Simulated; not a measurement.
The structure in question:

```yaml
crystal:
  lattice:
    - [2.35533, 0.00000, 0.00000]
    - [-1.17767, 2.03978, 0.00000]
    - [0.00000, 0.00000, 11.53871]
  atoms:
    - { symbol: Ge, position: [0.00000, 0.00000, 0.00000] }
    - { symbol: Ge, position: [0.66667, 0.33333, 0.33333] }
    - { symbol: Ge, position: [0.33333, 0.66667, 0.66667] }
```

### Summarise the structure in words.

The element is germanium. Space group: R-3m (No. 166). Lattice: rhombohedral (trigonal R). The cell holds three atoms. Each Ge atom is coordinated by six Ge at 2.36 Å. The contacts within bonding distance build Ge layers parallel to (001).

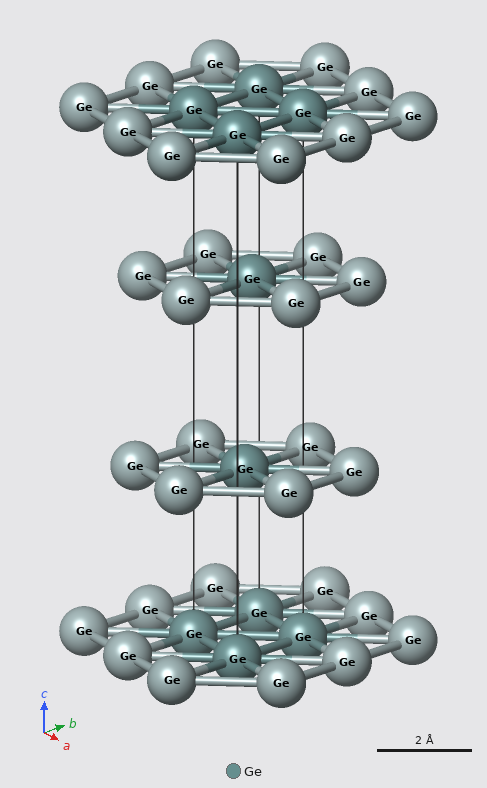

Crystal structure, ball-and-stick style, seen slightly off an axis. The conventional unit cell is drawn as a box. The bonded neighbours beyond the faces are included, in fainter colours.

The initial geometry was a structure listed in the Materials Project. The cell was then strained or its atoms displaced on purpose. A calculation with the program used it as input.

At this level of theory the cell isn't at rest (compressed, at 44 GPa), so its distances can differ from those at equilibrium, the more so the softer the solid.

Run time: the r2SCAN single point behind this took 51 s (wall time) on one thread (processor not recorded). The program was a development build.
